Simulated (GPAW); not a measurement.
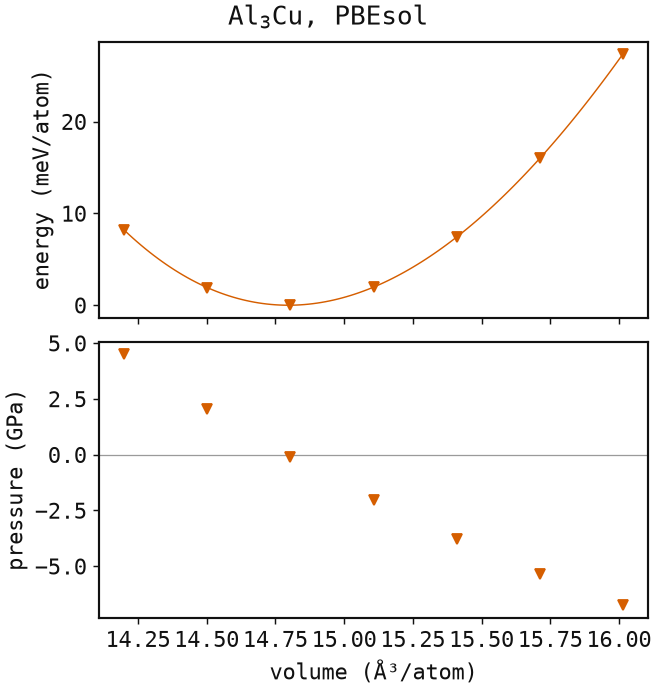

The figure shows the energy and pressure against volume for Al₃Cu, space group Pm-3m (No. 221).

Cell as given: a = 3.924 Å, b = 3.924 Å, c = 3.924 Å, α = 90.00°, β = 90.00°, γ = 90.00°; 4 atoms.

Computed with GPAW 26.7.0: PAW DFT in plane waves, on a grid or in atomic orbitals, no spin polarisation; energies at scaled volumes of the given cell, shape and fractions fixed, counted from the fit's minimum, third-order Birch-Murnaghan fit. Level: PBEsol.

- k mesh: 7×7×7
- occupations: Fermi–Dirac
- smearing width: 0.05 eV
- potentials: PAW data sets made by gpaw setup for the functional
- wave cutoff: 600 eV
- program settings: basis pw

Q: How stiff is the solid, and where is its volume at rest?

A: A third-order Birch–Murnaghan fit gives V0 = 14.80 Å³/atom, B0 = 101 GPa and B′ = 4.4.

Q: Read off the course of the pressure.

A: It falls from 4.50 GPa at volume 14.20 Å³/atom to −6.75 GPa at 16.01 Å³/atom, and changes sign near 14.79 Å³/atom.

The computed values:

```csv
volume (Å³/atom),energy (meV/atom),pressure (GPa)
14.20,8.16,4.50
14.50,1.91,2.07
14.80,0.00,-0.10
15.11,1.97,-2.05
15.41,7.42,-3.79
15.71,15.99,-5.36
16.01,27.34,-6.75
```

The PBEsol equation of state behind this (4 atoms in its input) took 5.2 min (wall time) on one thread of Intel Xeon at 2.5 GHz (Skylake/Cascade Lake). The host was shared, so the time is rough.
